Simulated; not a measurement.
System: BN (space group P6_3mc).

Computed with an electronic-structure code: plane-wave DFT, no spin polarisation; energies at scaled volumes of the given cell, shape and fractions fixed, counted from the fit's minimum, third-order Birch-Murnaghan fit. All runs: no spin polarisation.

k mesh 12×12×6; occupations Fermi–Dirac; smearing width 0.05 eV; potentials built-in PAW.

Settings that differ: PBEsol: density cutoff 1680 eV, wave cutoff 420 eV; LDA: density cutoff 1680 eV, wave cutoff 420 eV; r2SCAN: density cutoff 2000 eV, wave cutoff 500 eV.

Predict the energy against volume, with one curve for each functional. The cases: PBEsol; LDA; r2SCAN.

The fitted equilibrium volumes, smallest first, are LDA 5.755, PBEsol 5.876, r2SCAN 5.896 Å³/atom. The fitted bulk moduli, smallest first, are PBEsol 385.6, r2SCAN 391.8, LDA 402.0 GPa.

PBEsol:
```json
{"volume (Å³/atom)": "5.6110", "energy (meV/atom)": "15.43"}
{"volume (Å³/atom)": "5.7303", "energy (meV/atom)": "4.50"}
{"volume (Å³/atom)": "5.8497", "energy (meV/atom)": "0.15"}
{"volume (Å³/atom)": "5.9691", "energy (meV/atom)": "1.73"}
{"volume (Å³/atom)": "6.0885", "energy (meV/atom)": "8.75"}
{"volume (Å³/atom)": "6.2079", "energy (meV/atom)": "20.73"}
{"volume (Å³/atom)": "6.3273", "energy (meV/atom)": "37.18"}
```

LDA:
```json
{"volume (Å³/atom)": "5.6110", "energy (meV/atom)": "4.70"}
{"volume (Å³/atom)": "5.7303", "energy (meV/atom)": "0.13"}
{"volume (Å³/atom)": "5.8497", "energy (meV/atom)": "1.92"}
{"volume (Å³/atom)": "5.9691", "energy (meV/atom)": "9.44"}
{"volume (Å³/atom)": "6.0885", "energy (meV/atom)": "22.20"}
{"volume (Å³/atom)": "6.2079", "energy (meV/atom)": "39.75"}
{"volume (Å³/atom)": "6.3273", "energy (meV/atom)": "61.60"}
```

r2SCAN:
```json
{"volume (Å³/atom)": "5.6110", "energy (meV/atom)": "18.15"}
{"volume (Å³/atom)": "5.7303", "energy (meV/atom)": "5.93"}
{"volume (Å³/atom)": "5.8497", "energy (meV/atom)": "0.44"}
{"volume (Å³/atom)": "5.9691", "energy (meV/atom)": "1.10"}
{"volume (Å³/atom)": "6.0885", "energy (meV/atom)": "7.33"}
{"volume (Å³/atom)": "6.2079", "energy (meV/atom)": "18.65"}
{"volume (Å³/atom)": "6.3273", "energy (meV/atom)": "34.60"}
```

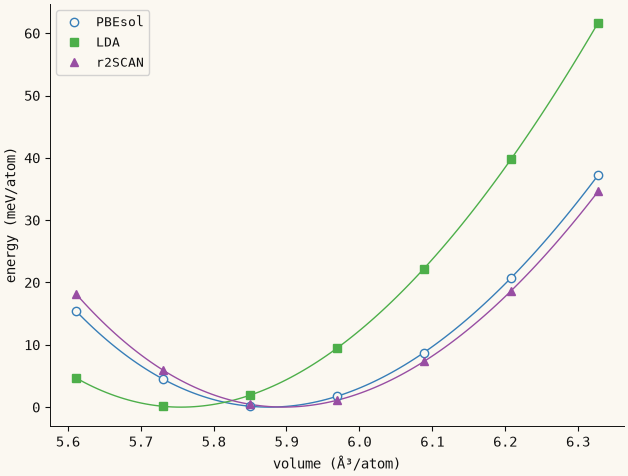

Keep in mind: the atomic fractions, and in a volume scan the shape, are frozen while scaling, which makes layered, chain and framework solids too stiff.

Wall times with 4 atoms in the input: PBEsol single point (7 runs), 0.41 to 0.59 s each on 2 threads; r2SCAN single point (7 runs), 0.77 to 1.1 s each on 2 threads; LDA single point (7 runs), 1.2 to 1.8 s each on one thread; PBEsol equation of state, 3.4 s on 2 threads; r2SCAN equation of state, 6.5 s on 2 threads; LDA equation of state, 9.9 s on one thread. They ran on AMD EPYC 9R45 (Zen 5) or Intel Xeon at 2.3 GHz. Each time covers all that its run computed. The hosts were shared with other jobs. The program was a development build.
